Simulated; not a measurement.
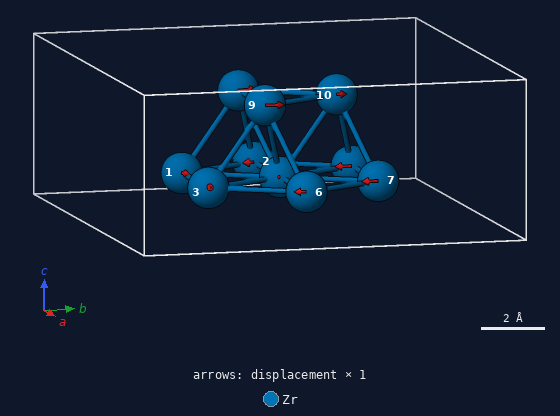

This is a relaxation of a wire of composition Zr. The starting structure is drawn; red arrows show the displacements (the part carried along by the change of the cell is left out), at their true length.

Style: ball-and-stick. Shown: the cell of the calculation, with the vacuum cut short, slightly off an axis.

Case: wire along [0 0 1], 10 atoms a period.

All numbers below come from an electronic-structure code, DFT PBE, scalar-relativistic, plane waves, PAW. Set-up: plane-wave cutoff 420 eV; k-point mesh 1 × 1 × 7; occupations gaussian; smearing width 0.05 eV; no spin polarisation; cell relaxed at fixed a, b, alpha, beta, gamma; force threshold 0.02 eV/Å; at most 45 steps.

### Describe the change and its energy.

The energy falls by 2.591 eV per cell of the calculation in 15 accepted moves (19 points after the start). Largest force component: 1.8 eV/Å at the start, 0.0071 eV/Å at the end. The line search rejected the trial steps at points 8, 13, 16 of the run, counted from 0. The SCF was repeated once at an unchanged geometry on a basis and grid sized afresh for the cell, which shifted the energy by 1.4 meV per cell of the calculation at most. The largest moves relative to the structure's centre, 0.66 Å, are those of Zr atoms. Along the periodic axis the drawn cell goes c 5.169 → 4.829 Å (−6.6 %). Some distances before and after: Zr–Zr 4.540 → 3.479 Å, Zr–Zr 3.233 → 2.734 Å, Zr–Zr 3.233 → 2.793 Å, Zr–Zr 3.188 → 2.790 Å. Bond angles that change, for instance: Zr–Zr–Zr 90.0° → 73.4°, Zr–Zr–Zr 108.3° → 91.9°, Zr–Zr–Zr 90.0° → 106.2°. Cost: 3.5 min on 4 threads of Intel(R) Xeon(R) 6975P-C (Granite Rapids), on a shared host, peak memory 1.9 GiB.
